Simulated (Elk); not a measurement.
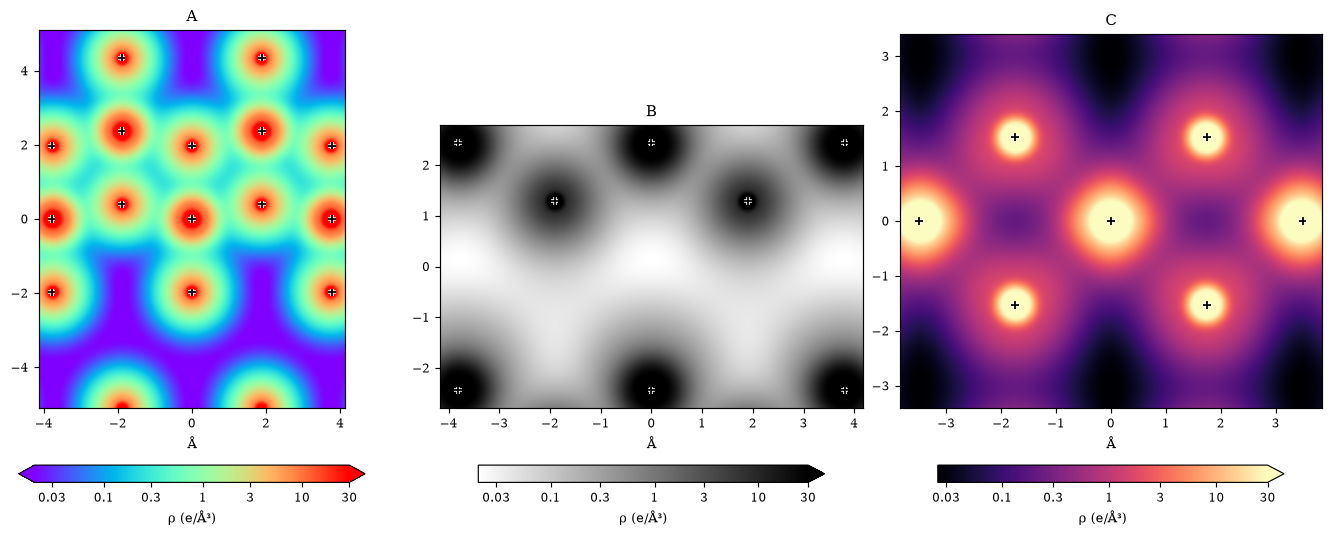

The total electron density of 3 systems, each on a plane through atoms (crosses mark nuclei in the plane).

Theory: Elk 11.2.3 (patched build), Kohn-Sham DFT of a periodic cell, PBEsol, APW+lo converged.

System 1: PtS, the (010) plane of the conventional cell. Space group P4₂/mmc; a cell that goes back to a database of computed crystals (as listed there, or changed since), not necessarily the ambient phase.

```xyz
4
Lattice="3.4945 0.0000 0.0000 0.0000 3.4945 0.0000 0.0000 0.0000 6.1163" Properties=species:S:1:pos:R:3 pbc="T T T"
Pt    0.0000    1.7472    0.0000
Pt    1.7472    0.0000    3.0581
S     0.0000    0.0000    1.5291
S     0.0000    0.0000    4.5872
```

System 2: SnO, the (100) plane of the conventional cell. Space group P4/nmm; a cell that goes back to a database of computed crystals (as listed there, or changed since), not necessarily the ambient phase.

```
Sn O
1.0
     3.81370    0.00000    0.00000
     0.00000    3.81370    0.00000
     0.00000    0.00000    4.88691
Sn O
2 2
Direct
  0.50000 0.00000 0.76463
  0.00000 0.50000 0.23537
  0.00000 0.00000 0.00000
  0.50000 0.50000 0.00000
```

System 3: TiO₂, the (010) plane of the conventional cell. Space group I4₁/amd.

```cif
data_structure
_symmetry_space_group_name_H-M 'P 1'
_symmetry_Int_Tables_number 1
_cell_length_a 3.7842
_cell_length_b 3.7842
_cell_length_c 9.5146
_cell_angle_alpha 90.000
_cell_angle_beta 90.000
_cell_angle_gamma 90.000
_cell_volume 136.25
loop_
_atom_site_label
_atom_site_type_symbol
_atom_site_fract_x
_atom_site_fract_y
_atom_site_fract_z
_atom_site_occupancy
Ti1 Ti 0.00000 0.50000 0.25000 1
Ti2 Ti 0.50000 0.00000 0.75000 1
Ti3 Ti 0.00000 0.00000 0.00000 1
Ti4 Ti 0.50000 0.50000 0.50000 1
O1 O 0.00000 0.00000 0.79190 1
O2 O 0.50000 0.50000 0.29190 1
O3 O 0.00000 0.50000 0.04190 1
O4 O 0.50000 0.00000 0.54190 1
O5 O 0.00000 0.50000 0.45810 1
O6 O 0.50000 0.00000 0.95810 1
O7 O 0.00000 0.00000 0.20810 1
O8 O 0.50000 0.50000 0.70810 1
```

Question: Which map belongs to which system?

Answer: Panel A is system 3, TiO₂: the plane holds Ti and O. Ti–O (1.93 Å): ρ is about 0.75 e/Å³ halfway. Panel B is system 2, SnO: the plane holds Sn and O. Sn–O (2.23 Å): ρ is about 0.48 e/Å³ halfway. Panel C is system 1, PtS: the plane holds Pt and S. Pt–S (2.32 Å): ρ at the midpoint is about 0.73 e/Å³.

Run times: 3 timed runs behind this (PBEsol single point; inputs of 4 to 6 atoms) took 3.1 to 35 min of wall time each, on 8 threads of AMD EPYC 9R45 (Zen 5) or Intel Xeon Platinum 8488C (Sapphire Rapids). Launch command: `OMP_NUM_THREADS=8 elk`. The hosts were shared with other jobs, which can slow a run.
